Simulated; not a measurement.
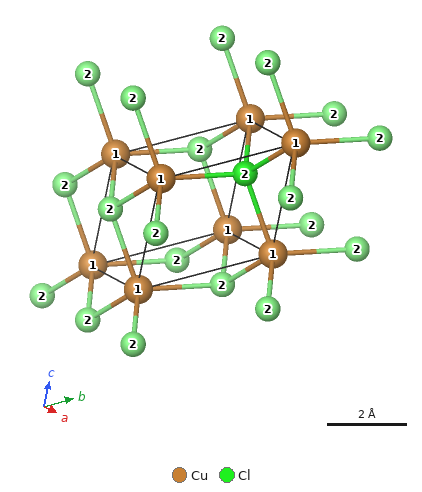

The input geometry (ball-and-stick view of the cell of the calculation, seen slightly off an axis; neighbours outside the cell are drawn fainter; atoms are numbered from 1 in the order of the input).

**Geometry relaxation, with input and output: CuCl**

System: CuCl (2 atoms in the cell).
Method: DFT, PBE, dispersion d3bjatm, plane waves, PAW, no spin polarisation.

The structure derives from a Materials Project entry. Figures and captions count atoms from 1; the log counts them from 0 in places.

**What the program printed**
```
Engine: dft, aarch64-unknown-linux-gnu
Pseudopotentials: kind: paw
Pseudopotential: Cu, paw, valence charge 19, recommended cutoff 420 eV (normal), Cu.paw
Pseudopotential: Cl, paw, valence charge 7, recommended cutoff 420 eV (normal), Cl.paw
Functional definition: PBE
  parameter kappa = 0.804
  parameter beta = 0.06672455060314922
  exchange = pbe_x(kappa = kappa, mu = beta*pi^2/3)
  correlation = pbe_c(beta = beta)
Crystal: 2 atoms, lattice volume = 35.116 Å³
Basis set: ecut = 500 eV, 893 PW (Γ), exchange–correlation on 54×54×54 points (8 copies of the dense FFT grid, shifted against one another)
Bands: 17, of which v1, the nominal top of the filled ones, is band 13 counted from 1 (12 counted from 0)
Symmetry: 6 space group operations
Space group: R3m (ITA 160), of the structure as read, at distance tolerance 3.3e-5 Å
k-points: 189 of 1728 (time reversal used)
Non-local potential: Cu, projectors of the file, l = 0: 3, l = 1: 2, l = 2: 3, l = 3: 1
Non-local potential: Cl, projectors of the file, l = 0: 2, l = 1: 2, l = 2: 2
PAW form: soft (Blöchl's): semilocal exchange-correlation on the pseudo side does not see the compensation charge
PAW one-centre angular grid: Cu, 590 points (default); XC on 64 Gauss nodes
PAW one-centre angular grid: Cl, 110 points (default); XC on 64 Gauss nodes
Initial density: superposition of atomic densities (neutral atoms: chi_scale 0, normalization atom), corrected by the library's trained network
Initial wavefunctions: pseudopotential atomic-orbital guess
Functional: x = pbe(κ = 0.804, μ = 0.2195149727645171), c = pbe(β = 0.06672455060314922)
SCF iter   1: F=—  HF=-7705.918372 eV  |F-HF|=—  |Δ(HF+E_count)|=         —  Δρ=2.47e-3  dr2=1.29e-3  ethr=1.77e-3  ⟨swp⟩=6.0  Hψ=17409  notcnv=0
preconditioner: auto → none  [insulator: Δε(μ)=0.757 eV  Ē_g=11.048 eV  σ=0.020 eV  W_gap=1.00  n_scr=14 (ndim 8)  ℏωp=26.6 eV  f_vac=0.108  D(μ)=0.00/eV (n_scr^D=0)  ε∞_Penn≈6.8]
SCF iter   2: F=—  HF=-7705.918970 eV  |F-HF|=—  |Δ(HF+E_count)|=   5.98e-4  Δρ=3.35e-3  dr2=2.42e-3  ethr=4.96e-6  ⟨swp⟩=2.0  Hψ=7935  notcnv=0
SCF iter   3: F=—  HF=-7705.918396 eV  |F-HF|=—  |Δ(HF+E_count)|=   5.75e-4  Δρ=5.74e-4  dr2=5.44e-5  ethr=4.96e-6  ⟨swp⟩=3.0  Hψ=6426  notcnv=0
SCF iter   4: F=—  HF=-7705.918435 eV  |F-HF|=—  |Δ(HF+E_count)|=   3.94e-5  Δρ=2.41e-4  dr2=1.07e-5  ethr=2.09e-7  ⟨swp⟩=2.0  Hψ=5182  notcnv=0
SCF iter   5: F=—  HF=-7705.918434 eV  |F-HF|=—  |Δ(HF+E_count)|=   1.33e-6  Δρ=1.13e-4  dr2=2.46e-6  ethr=4.11e-8  ⟨swp⟩=1.5  Hψ=3583  notcnv=0
SCF iter   6: F=—  HF=-7705.918434 eV  |F-HF|=—  |Δ(HF+E_count)|=   2.46e-7  Δρ=4.49e-5  dr2=3.59e-7  ethr=9.48e-9  ⟨swp⟩=2.3  Hψ=4633  notcnv=0
SCF iter   7: F=-7705.918434 eV  HF=-7705.918434 eV  |F-HF|=2.12e-9  |Δ(HF+E_count)|=   7.31e-8  Δρ=3.97e-6  dr2=2.81e-9  ethr=3.85e-10  ⟨swp⟩=4.0  Hψ=10664  notcnv=0
SCF 1 converged in 7 iterations: F = -7705.918434 eV  dr2 = 2.81e-9
  greatest PAW one-centre occupation: 1.000 electrons in one spin orbital (limit 2), on the Cu atom at site 0 (counted from 0), in its partial waves of l = 0
relax step   1: F+E_penalty+E_count = -7705.91843358 eV  Δ(F+E_penalty+E_count) = +0.000e0 eV  max|allowed force component| = 1.173e-3 eV/Å  Δτ_max = 0.0000 Å  P = +5.871 GPa  Ω = 35.116 Å³  fix = [volume]  reactions: volume +5.871 GPa  (7 SCF iters, dr2 threshold 1.00e-7 eV, accepted)
Initial density: handed on by an earlier stage of this run
Initial wavefunctions: pseudopotential atomic-orbital guess (no wavefunctions were taken with the density)
iter 1 solved again at ethr=3.71e-7 eV; its pass at ethr=3.10e-3 eV (dr2=9.64e-5 eV) is discarded
SCF iter   1: F=—  HF=-7705.918434 eV  |F-HF|=—  |Δ(HF+E_count)|=         —  Δρ=4.41e-6  dr2=3.30e-9  ethr=3.71e-7  ⟨swp⟩=3.0  Hψ=25625  notcnv=0
eigensolver tolerance schedule: the retry pair's looser diagonalisation over-reported the residual by 29190.56 of it (diagonalisation noise at an unbounded share of the residual, at the tolerance the schedule requests for it); recorded, not acted on — ethr = c·dr2/N_el stays at c = 1.0e-1
preconditioner: auto → none  [insulator: Δε(μ)=0.792 eV  Ē_g=11.067 eV  σ=0.020 eV  W_gap=1.00  n_scr=14 (ndim 8)  ℏωp=26.6 eV  f_vac=0.105  D(μ)=0.00/eV (n_scr^D=0)  ε∞_Penn≈6.8]
SCF iter   2: F=—  HF=-7705.918434 eV  |F-HF|=—  |Δ(HF+E_count)|=   2.83e-7  Δρ=4.95e-6  dr2=5.48e-9  ethr=1.27e-11  ⟨swp⟩=3.0  Hψ=6586  notcnv=0
SCF iter   3: F=—  HF=-7705.918434 eV  |F-HF|=—  |Δ(HF+E_count)|=   1.52e-9  Δρ=1.08e-6  dr2=1.97e-10  ethr=1.27e-11  ⟨swp⟩=3.0  Hψ=5670  notcnv=0
SCF iter   4: F=-7705.918434 eV  HF=-7705.918434 eV  |F-HF|=2.55e-11  |Δ(HF+E_count)|=  1.09e-11  Δρ=3.35e-7  dr2=2.13e-11  ethr=1.00e-12  ⟨swp⟩=4.0  Hψ=10664  notcnv=0
SCF 2 converged in 4 iterations: F = -7705.918434 eV  dr2 = 2.13e-11
relax step   2: F+E_penalty+E_count = -7705.91843358 eV  Δ(F+E_penalty+E_count) = -1.722e-9 eV  max|allowed force component| = 1.174e-3 eV/Å  Δτ_max = 0.0000 Å  P = +5.870 GPa  Ω = 35.116 Å³  fix = [volume]  reactions: volume +5.870 GPa  stress off target by 1.09e-2 GPa on what of the cell is left free  SCF on the basis re-selected at this cell (its energy is not comparable with the rows above)  (4 SCF iters)
```

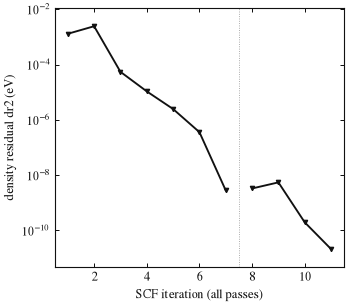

Convergence of the self-consistent field: density residual dr2 against the SCF iteration. The dotted lines part the SCF passes of the relaxation: geometry steps, rejected trials and re-solves on a re-selected basis. The passes take 7 and 4 iterations.

```
basis re-selected at this cell: Δ(F+E_penalty+E_count) = -1.722e-9 eV, ΔP = -0.000 GPa vs the last step (what re-selecting the basis moved, of the pressure what is left beyond the Pulay correction that the steps carried, after the strain that the cell walked since its last selection, with what the two solves' SCF thresholds leave and, on support functions, any second-order correction that the steps lacked; it is no measure of the basis error at this ecutwfc). This SCF's stress stands 1.09e-2 GPa from its target on what of the cell is left free (relax.cell.stress_tol is 1.00e-1 GPa) and its largest allowed force component is 1.17e-3 eV/Å (relax.f_tol is 1.00e-2 eV/Å): within both
SCF converged after 4 iterations
Free energy (F): -7705.918434 eV
Harris-Foulkes:  -7705.918434 eV  (|F-HF|=2.55e-11)
Internal energy: -7705.918434 eV  (E = F + TS)
E sigma→0 (E₀):  -7705.918434 eV
Fermi energy:    9.476876 eV
--- Per-component energies (eV) ---
  E_band       = -485.647070
  E_kinetic    = 464.221864
  E_local      = -5673.357375  (includes V_loc(G=0)·N_el)
  E_nonlocal   = 435.027859
  E_hartree    = 2499.320409
  E_xc         = -195.368334
  E_vxc        = -235.965713  (∫ρ·V_xc dr)
  E_paw        = -2336.087276  (= ΣΔE_a)
  E_vpaw       = -474.214258  (= ΣTr[D̂ρ^β])
  E_aug_tail   = 0.000157  (compensation charges beyond the density's cutoff)
  E_ewald      = -2899.079060
  E_disp       = -0.596679  (pairwise vdW)
  E_smearing   = -0.000000  (= −TS)
  E_closure    = 0.000000  (closes the sum)
  Σ components = -7705.918434   (vs F -7705.918434, Δ=0.00e0)
--- Forces (eV/Å), atoms counted from 1 ---
  atom   1  Cu    -0.00000000     0.00000000    -0.00117417
  atom   2  Cl     0.00000000    -0.00000000     0.00117379
  max |Σ_I F_I| component: 3.72e-7 eV/Å
--- Stress (GPa, compression-positive) ---
        5.875808      -0.000000       0.000000
        0.000000       5.875808       0.000000
        0.000000       0.000000       5.859419
  P = ⅓ Tr σ = 5.8703 GPa (58.703 kbar)
--- Band table (eV; the first three rows and the last of 189) ---
  k-point 0: bands = ["-102.3967", "-59.8225", "-59.8225", "-59.8224", "-8.6332", "3.5672", "3.5672", "3.5692", "7.1474", "7.1474", "9.0796", "9.0806", "9.0806", "9.8728", "15.6802", "15.6802", "15.6822"]
  k-point 1: bands = ["-102.3967", "-59.8226", "-59.8225", "-59.8224", "-8.5961", "3.4165", "3.5719", "3.5736", "7.1413", "7.1413", "8.8252", "9.0355", "9.0363", "10.2499", "15.5330", "15.7906", "15.7921"]
  k-point 2: bands = ["-102.3967", "-59.8227", "-59.8225", "-59.8224", "-8.4923", "3.0314", "3.5838", "3.5855", "7.1312", "7.1313", "8.4127", "8.9144", "8.9147", "10.9469", "15.2752", "16.0480", "16.0488"]
  k-point 188: bands = ["-102.3967", "-59.8234", "-59.8227", "-59.8227", "-8.0242", "1.6809", "3.6167", "3.6167", "7.2386", "7.2386", "7.3133", "8.3453", "8.3453", "12.1625", "16.1590", "16.1590", "16.4081"]
--- Relaxed structure (1 steps of the walk, 1 accepted, 1 SCFs on fresh bases) ---
  F+E_penalty+E_count = -7705.91843358 eV   max|allowed force component| = 1.174e-3 eV/Å   (the final SCF, on the basis selected at the relaxed cell)
  cell:  # Å, volume = 35.1156 Å³
    - [1.837916809194436, 1.061121764519879, 3.000945435305893]
    - [-1.837916809194436, 1.061121764519879, 3.000945435305893]
    - [0.0, -2.1222435290897583, 3.0009454352882132]
  atoms:
    - { symbol: Cu, position: [0.0085319862, 0.0085319862, 0.008531986200000001] }
    - { symbol: Cl, position: [0.7584666838, 0.7584666838, 0.7584666838000002] }
```

**Trajectory as extended XYZ (Å, eV, eV/Å), 2 frames, from step=1 to step=2**
```
2
Lattice="1.8379 1.0611 3.0009 -1.8379 1.0611 3.0009 0.0000 -2.1222 3.0009" Properties=species:S:1:pos:R:3:forces:R:3 step=1 energy=-7705.91843 pressure_GPa=5.87
Cu    0.0000    0.0000    0.0768    0.0000   0.0000  -0.0012
Cl    0.0000    0.0000    6.8284    0.0000   0.0000   0.0012
2
Lattice="1.8379 1.0611 3.0009 -1.8379 1.0611 3.0009 0.0000 -2.1222 3.0009" Properties=species:S:1:pos:R:3:forces:R:3 step=2 energy=-7705.91843 pressure_GPa=5.87
Cu    0.0000    0.0000    0.0768    0.0000   0.0000  -0.0012
Cl    0.0000    0.0000    6.8284    0.0000   0.0000   0.0012
```

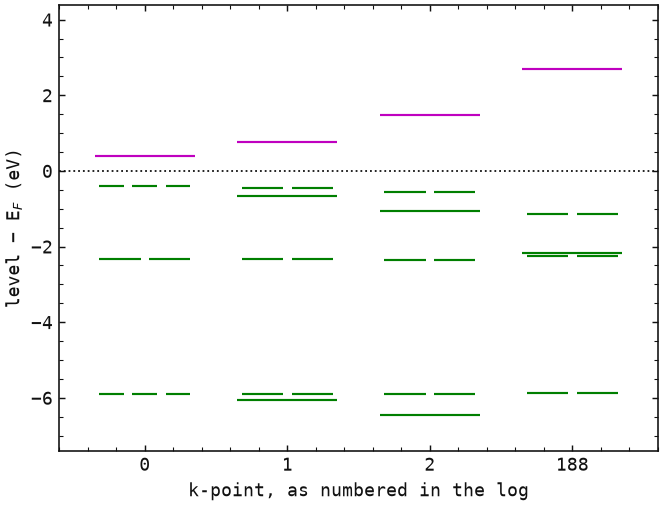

Kohn–Sham levels near the Fermi level (dotted) at the few k-points that the log prints; levels within 0.02 eV of each other stand side by side. Among these points the highest filled and lowest empty levels are 0.79 eV apart, which is the gap on the mesh.

This output came from the following input.

**The input**
```yaml
crystal:
  lattice:
    - [1.8379168092, 1.0611217645, 3.0009454353]
    - [-1.8379168092, 1.0611217645, 3.0009454353]
    - [0.0, -2.1222435291, 3.0009454353]
  atoms:
    - { symbol: Cu, position: [0.0085319862, 0.0085319862, 0.0085319862] }
    - { symbol: Cl, position: [0.7584666838, 0.7584666838, 0.7584666838] }
basis:
  ecutwfc: "500 eV"
kpoints:
  mp_grid: { grid: [12, 12, 12] }
hamiltonian:
  xc: pbe
  dispersion: d3bjatm
scf:
  occupations: { method: gaussian, width: 0.02 }
output:
  forces: true
  eigenvalues: true
  stress: true
relax:
  adjacent_minimum: "off"
  f_tol: 0.01
  max_steps: 30
  cell: { stress_tol: 0.1, fix: [volume] }
```

Launched with:
```bash
dft run input.yaml --threads 1 --pin off --max-ram 2560MiB --backend cpu --events-out ev --progress --plain --runs-dir out
```

**Summary**

| quantity | value |
| --- | --- |
| outcome | converged |
| space group (tolerance 0.01 Å) | F-43m (216) |
| electrons treated | 26 |
| free energy | −7705.9184 eV |
| Fermi energy | 9.477 eV |
| gap on the k-point mesh | 0.79 eV |
| pressure | 5.87 GPa |
| final volume | 35.12 Å³ |
| largest force (length of the vector) at the end | 0.001 eV/Å |
| final cell | a = 3.676 Å, b = 3.676 Å, c = 3.676 Å, α = 60.01°, β = 60.01°, γ = 60.01° |
| hardware | 1 thread of Arm Neoverse V1, 24 GiB of memory available, shared host |
| wall time | 32 s |
| peak memory | 0.45 GiB |

**Notes**

Settings chosen away from the usual ones: basis.ecutwfc set to 500 eV (from 420); hamiltonian.dispersion set to d3bjatm. The cell is under a pressure of 5.9 GPa at this level, so it is not at its equilibrium volume.
